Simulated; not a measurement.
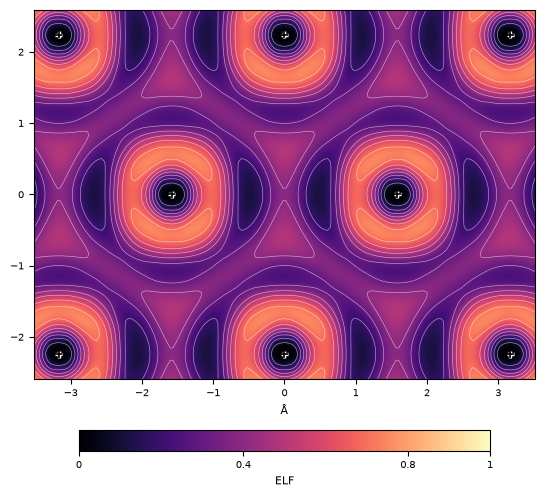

The electron localisation function on a plane through atoms (crosses mark nuclei in the plane).

These are results of DFT r2SCAN, scalar-relativistic, plane waves, PAW, not measurements.

Candidates:
A. Ni$_{2}$Ge, a = 3.98 Å, b = 3.98 Å, c = 5.04 Å, α = 90.00°, β = 90.00°, γ = 120.00°. Space group P6₃/mmc; a cell that goes back to a database of computed crystals (as listed there, or changed since), not necessarily the ambient phase; computed without spin polarisation.
B. W, a = 3.17 Å, b = 3.17 Å, c = 3.17 Å, α = 90.00°, β = 90.00°, γ = 90.00°. Space group Im-3m.

Which candidate gave the map?

Answer. Candidate B: W on the (011) plane of the conventional cell, which holds W. W–W (2.74 Å): the ELF is about 0.40 at the midpoint.

Run times: of two timed runs behind this (r2SCAN cell relaxation), the shorter needed 20 s of wall time and the longer 3.4 min, on one thread of Arm Neoverse V2 or Intel Xeon Platinum 8259CL (Skylake/Cascade Lake). Shared hosts; development build.
